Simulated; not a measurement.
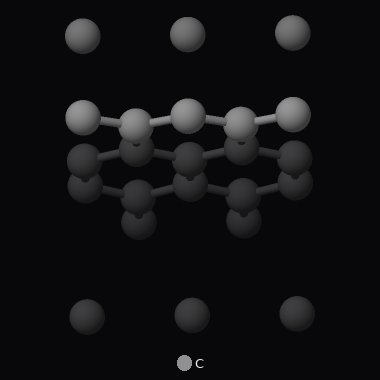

The system is CO on a C(111) slab cut from the C2/m phase, its upper half relaxed before the scan (16 atoms of substrate and one adsorbate in a 2 × 1 cell); the picture shows it without the atoms that are moved over the map. CO (O end down) is moved over the surface cell at a fixed height above a rigid substrate; the origin of the map has the adsorbate above C15; the height is held at 3.20 Å. Places are given modulo a cell vector. The map is drawn in real space over the plane of the surface. The grid has 4 × 4 points. Places are given in fractions of the 1 × 1 surface cell. Energies: meV, counted from the lowest grid point. At a fixed height the lowest place need not be the adsorption site. All numbers below come from DFT PBE+D3(BJ), scalar-relativistic, plane waves, PAW. Settings: cutoff 420 eV, k-mesh 6×6×1, gaussian smearing 0.05 eV, no spin polarisation.

Range: position of O17 along the first surface vector from 0.00 to 0.75; position of O17 along the second surface vector from 0.00 to 0.75.

**What will the energy surface look like?**

The lowest grid point is at (2/4, 1/4) of the cell vectors. The highest grid point, the top site over a surface C atom, (0/4, 0/4) of the cell vectors, lies 10.4 meV above the lowest.

| second ↓, first → | 0/4 | 1/4 | 2/4 | 3/4 |
| --- | --- | --- | --- | --- |
| 3/4 | 7.3 | 4.4 | 1.5 | 4.4 |
| 2/4 | 1.2 | 0.7 | 0.2 | 0.7 |
| 1/4 | 2.2 | 1.1 | 0.0 | 1.1 |
| 0/4 | 10.4 | 6.0 | 1.7 | 6.0 |

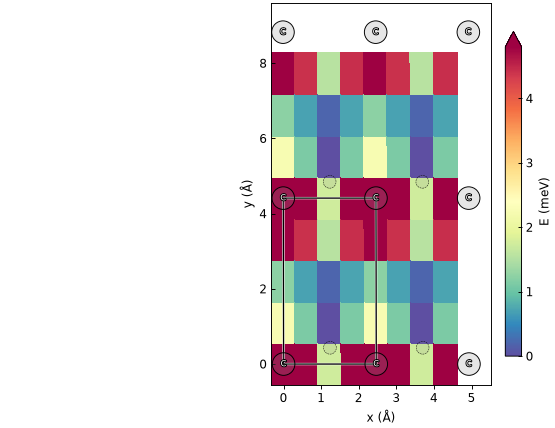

In the figure: one coloured cell a grid point, labelled circles for the atoms of the top layer and small ones for the second layer, the outline of one cell of the 2 × 2 shown, one colour for all values above the top of the scale.

Each point was launched as `dft run input.yaml --threads 1 --pin off --max-ram 3072MiB --backend cpu --events-out ev --progress --plain --runs-dir out`. Time for the 16 points that were run: 21 min on 1 thread of Intel(R) Xeon(R) Platinum 8259CL CPU @ 2.50GHz (Skylake/Cascade Lake), on a shared host.

PAW datasets: the set soft_1.
